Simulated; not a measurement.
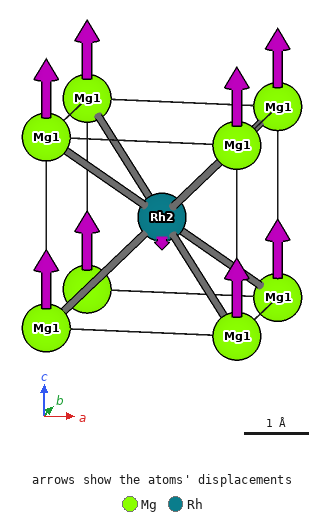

The lowest optical mode of a crystal of MgRh, space group Pm-3m (No. 221), at the zone centre. The purple arrows give the relative displacements of the atoms. A ball-and-stick model of the cell of the calculation, seen slightly off an axis.

Theory: DFT LDA, scalar-relativistic, plane waves, PAW. Settings: plane-wave cutoff 420 eV; k-point mesh 14 × 14 × 14; occupations fermi dirac; smearing width 0.15 eV; no spin polarisation.

The frequencies depend somewhat on the k-mesh and the smearing.

**Is this crystal at a minimum with respect to the drawn distortion?**

Yes: this softest mode has a real frequency, and so have all others here. That speaks for this wave vector alone: the rest of the zone isn't judged here. This is the T₁u mode (triply degenerate; one member of the set is drawn) at 293 cm⁻¹, the only optical level, infrared-active by symmetry. The Mg sublattice moves against the Rh sublattice, along c; the kinetic energy is shared as Mg 81 %, Rh 19 %. In this calculation the crystal has no gap, so free carriers would screen its infrared response.

Timing: a run of the LDA phonon calculation behind this took 30 s of wall time on one thread of Arm Neoverse V2, with a peak memory of 0.63 GiB. Command: `dft run input.yaml --threads 1 --pin off --max-ram 3072MiB --backend cpu --events-out ev --progress --plain --runs-dir out`. The host was shared, so the time is rough. The program was a development build.
